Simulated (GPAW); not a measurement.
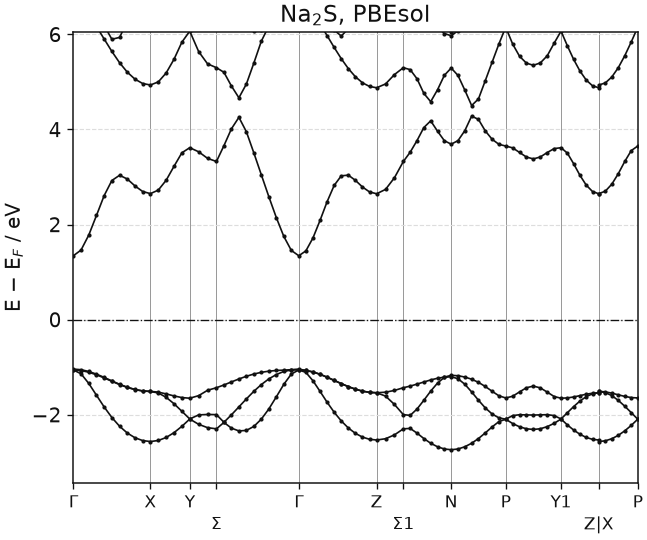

Band structure. Energies are counted from the Fermi level.

Question: What lattice type does the k path imply?

Answer: A body-centred tetragonal lattice: the path Γ–X–Y–Σ–Γ–Z–Σ1–N–P–Y1–Z|X–P runs through the special points of its Brillouin zone.

System: Na$_{2}$S, space group I4/mmm, 3 atoms in the primitive cell.

```
S Na
1.0
     0.00000    3.27350    3.24077
     3.27350    0.00000    3.24077
     3.27350    3.27350    0.00000
S Na
1 2
Direct
  0.00000 0.00000 0.00000
  0.75000 0.75000 0.75000
  0.25000 0.25000 0.25000
```

GPAW 26.7.0; PBEsol, PAW data sets generated in the run's folder for this functional, no spin polarisation, no spin-orbit coupling, 7×7×7 k mesh, 800 eV cutoff, Fermi-Dirac smearing of 0.05 eV.

Question: Read off the fundamental gap and say whether it is direct.

Answer: A semiconductor. The gap along this path is 2.38 eV and direct: both edges lie at Γ.

The cell is under a strain of −1 % (uniaxial z). LDA, GGA and most meta-GGA functionals understate gaps. In reduced coordinates of the cell that was run, X is (0, 0.5, 0.5), Y is (0.255, 0.5, 0.755), Σ is (0.378, 0.378, 0.755), Z is (−0.5, −0.5, 0), Σ1 is (−0.378, −0.378, 0.245), N is (0, 0, 0.5), P is (−0.25, 0.25, 0.5) and Y1 is (−0.5, −0.255, 0.245).

Timing: the PBEsol band structure behind this (3 atoms in its input) took 1.9 min on one thread of Arm Neoverse V2. The host was shared, so the time is rough.
